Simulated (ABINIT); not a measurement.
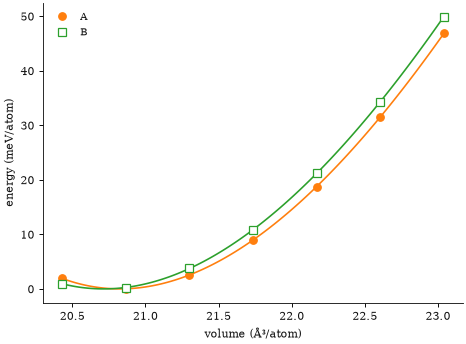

The figure compares two calculations of the energy against volume, each curve from its own zero. The first is for HgS, space group Fm-3m (No. 225).

The cell holds 2 atoms.

Method: plane-wave DFT, no spin polarisation; energies at scaled volumes of the given cell, shape and fractions fixed, counted from the fit's minimum, third-order Birch-Murnaghan fit (ABINIT 10.8.3). Level: PBE with D3(BJ).

- k mesh: 8×8×8
- occupations: Fermi–Dirac
- smearing width: 0.05 eV
- potentials: JTH PAW PBE v2.0
- wave cutoff: 544.2 eV
- program settings: ecut fine grid 1088.46 eV

In the second, the level changes from PBE with D3(BJ) to PBE with D3.

Which of A and B is the second calculation, and what did the change do?

Answer. A. The equilibrium volume rises from 20.71 to 20.82 Å³/atom (+0.5 %) and the bulk modulus rises from 76.0 to 79.1 GPa (+4.1 %).

For both, limits of the calculation: pressures at fixed basis lie under the slope of the energies; spin-orbit coupling left out, heavy elements.

V0 and the bulk modulus come from third-order Birch–Murnaghan fits.

Wall time of the runs with 2 atoms in the input: PBE+D3(BJ) equation of state, 2.3 min; PBE+D3 equation of state, 2.4 min. They ran on one thread of Arm Neoverse V1. Launch command: `abinit run.abi > log 2>&1`. The times give a sense of scale, and aren't a controlled comparison. The hosts were shared with other jobs.
